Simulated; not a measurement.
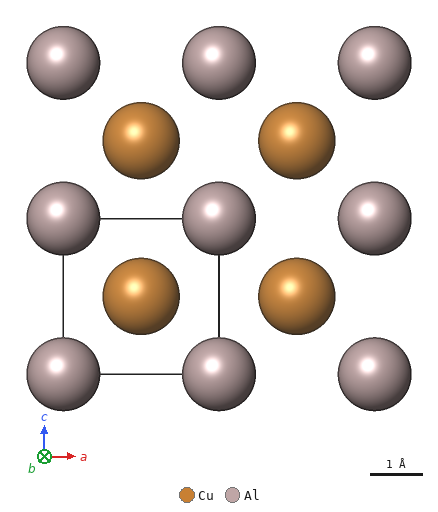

Starting structure of a crystal of AlCu (set up in Pm-3m). Style: spheres-only. Shown: the cell of the calculation, repeated 2 × 1 × 2 with one cell outlined, along the b axis.

The run lets cell and atoms move.

Theory: Kohn-Sham DFT of a periodic cell, LDA, built-in PAW.

Input file:
```yaml
crystal:
  lattice:
    - [2.997509, 0.0, 0.0]
    - [0.0, 2.997509, 0.0]
    - [0.0, 0.0, 2.997509]
  atoms:
    - { symbol: Cu, position: [0.5, 0.5, 0.5] }
    - { symbol: Al, position: [0.0, 0.0, 0.0] }
hamiltonian:
  xc: lda
  pseudopotentials: { kind: paw }
kpoints:
  mp_grid: { grid: [9, 9, 9] }
scf:
  occupations: { method: fermi_dirac, width: 0.05 }
output:
  forces: true
  stress: true
  eigenvalues: true
  write_density: true
  write_potential: true
  elf: true
  volumetric_format: npy
relax:
  f_tol: 0.01
  max_steps: 40
  cell: { stress_tol: 0.05 }
```

Command:
```bash
dft run input.yaml --threads 2 --pin off --max-ram 5632MiB --backend cpu --events-out ev --progress --plain --runs-dir out
```

### Predict the outcome.

The energy falls by 54.5 meV per cell of the calculation in 3 accepted moves (4 points after the start). All forces vanish by symmetry, so only the cell relaxes. The pressure goes from −8.48 to −0.02 GPa. At 1 point the geometry stayed and the basis and grid were re-selected for the new cell (energy shift of 0.8 meV per cell of the calculation at most each time). The atoms keep their places relative to the cell (all moves are under 0.005 Å). The drawn cell changes as follows: a = b = c 2.998 → 2.925 Å (−2.4 %); the volume changes by −7.1 %. Among the contacts that change: Al–Cu 2.596 → 2.533 Å. The space group stays Pm-3m (No. 221).

The end point in the same view:

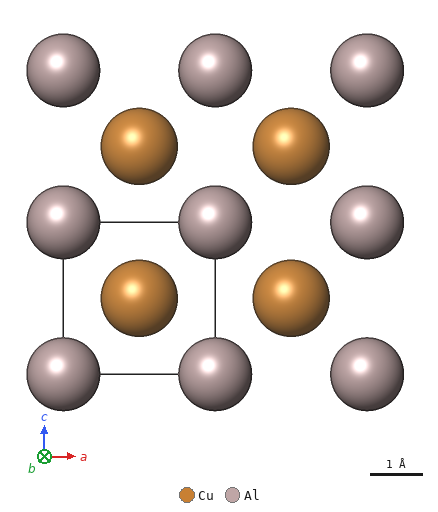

The LDA cell relaxation behind this (2 atoms in its input) needed 3.5 s (wall time) on 2 threads of Intel Xeon at 2.7 GHz, with a peak memory of 0.33 GiB. The host was shared with other jobs. The program was a development build.
